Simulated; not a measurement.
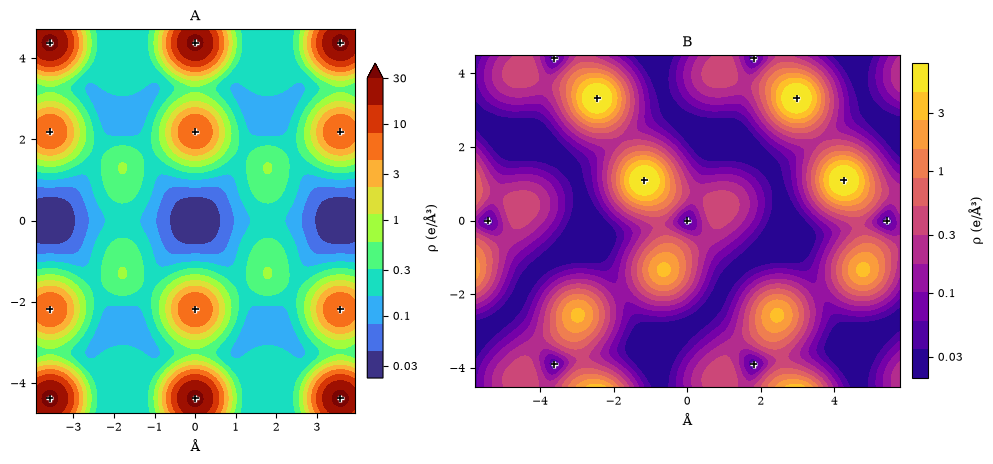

The valence charge density (pseudo) of 2 systems, each on a plane through atoms (crosses mark nuclei in the plane).

Theory: DFT r2SCAN, scalar-relativistic, plane waves, PAW.

System 1: SiO₂, the (110) plane of the conventional cell. Space group P3₁21; changed on purpose from its base cell (strain -0.025 along x and y, +0.000 along z, atoms carried along); not relaxed (largest force 0.8 eV/Å); computed pressure about 11 GPa in this cell.

System 2: HfO₂, the (100) plane of the calculation cell. Space group Fm-3m.

```xyz
9
Lattice="2.5292 -2.5292 0.0000 2.5292 0.0000 -2.5292 5.0583 5.0583 5.0583" Properties=species:S:1:pos:R:3 pbc="T T T"
Hf    0.0000    0.0000    0.0000
Hf    5.0583    2.5292    2.5292
Hf    5.0583    0.0000    0.0000
O     6.3229    1.2646    1.2646
O     1.2646    1.2646    1.2646
O     6.3229    3.7938    3.7938
O     3.7937   -1.2646   -1.2646
O     3.7937    3.7937    3.7937
O     3.7937    1.2646    1.2646
```

> Match each panel to its system.

Panel A is system 2, HfO₂: the plane holds Hf and O. Hf–O (2.19 Å): the density is about 0.57 e/Å³ at the midpoint. Panel B is system 1, SiO₂: the plane holds Si and O. Si–O (1.60 Å): the density is about 1.3 e/Å³ at the midpoint.

Of two timed runs behind this (r2SCAN single point; inputs of 9 atoms), the shorter needed 12 s of wall time and the longer 14 s, on 2 threads of Intel Xeon at 2.7 GHz. Launch command: `dft run input.yaml --threads 2 --pin off --max-ram 5120MiB --backend cpu --events-out ev --progress --plain --runs-dir out`. The hosts were shared with other jobs. The program was a development build.
